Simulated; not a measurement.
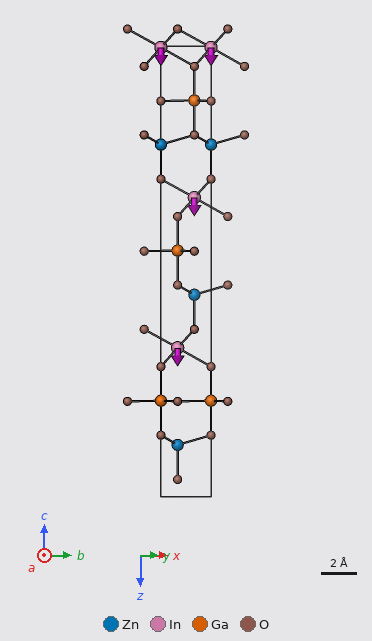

Solid ZnInGaO4 (R3m): In2 (one in each cell of 7 atoms) is moved along Cartesian [0 0 1], all else fixed. The picture shows the reference cell. The purple arrows give the direction of positive displacement. Style: ball-and-stick. Shown: the conventional cell (3 times the calculation's cell), along the a axis. Lengths and directions refer to the drawn axes.

All numbers below come from DFT PBEsol, scalar-relativistic, plane waves, PAW. (plane-wave cutoff 420 eV; k-point mesh 12 × 12 × 12; occupations gaussian; smearing width 0.05 eV; no spin polarisation). Energies (free energies at the smearing named) are counted from the cell as listed in its source, which wasn't relaxed.

Input file:
```yaml
crystal:
  lattice:
    - [1.6803268679, 0.9701371695, 8.713405462]
    - [-1.6803268679, 0.9701371695, 8.713405462]
    - [0.0, -1.940274339, 8.713405462]
  atoms:
    - { symbol: Zn, position: [0.218382, 0.218382, 0.218382] }
    - { symbol: In, position: [0.002768, 0.002768, 0.002768] }
    - { symbol: Ga, position: [0.787034, 0.787034, 0.787034] }
    - { symbol: O, position: [0.295143, 0.295143, 0.295143] }
    - { symbol: O, position: [0.711358, 0.711358, 0.711358] }
    - { symbol: O, position: [0.121717, 0.121717, 0.121717] }
    - { symbol: O, position: [0.863599, 0.863599, 0.863599] }
basis:
  ecutwfc: 420
kpoints:
  mp_grid: { grid: [12, 12, 12] }
hamiltonian:
  xc: pbesol
scf:
  occupations: { method: gaussian, width: 0.05 }
output:
  forces: true
  stress: true
  eigenvalues: true
  write_density: true
  write_potential: true
  elf: true
  volumetric_format: npy
```

Launched with:
```bash
dft run input.yaml --threads 2 --pin off --max-ram 5120MiB --backend cpu --events-out ev --progress --plain --runs-dir out
```

Question: Predict the energy profile (the displacement: −0.30, −0.20, −0.10, 0.00, 0.05, 0.10, 0.15, 0.20, 0.25, 0.30 Å).

Answer:
```
displacement (Å)  energy change (meV/cell)
           −0.30                       692
           −0.20                       318
           −0.10                        84
            0.00                         0
            0.05                        17
            0.10                        72
            0.15                       166
            0.20                       298
            0.25                       466
            0.30                       668
```

Of the computed points the lowest is at the displacement 0.00 Å, 0 meV/cell. A fit over the points gives a curvature at zero of about 16 eV/Å². The well is nearly symmetric. The distortion keeps the space group R3m.

The computed profile:

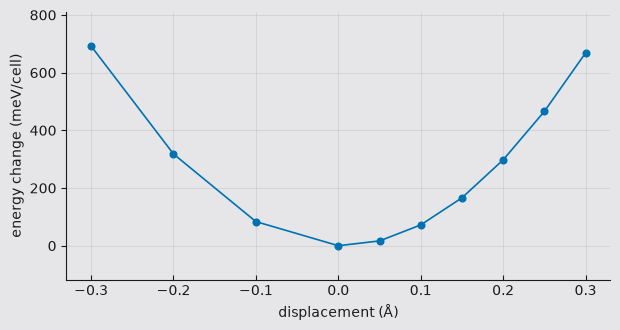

Time and hardware: 10 of the runs behind this (PBEsol single point; inputs of 7 atoms) took 28 to 49 s of wall time each (median 32 s), on 2 threads of Arm Neoverse V1 or Intel Xeon Platinum 8175M (Skylake/Cascade Lake). The hosts were shared, and the program was a development build.
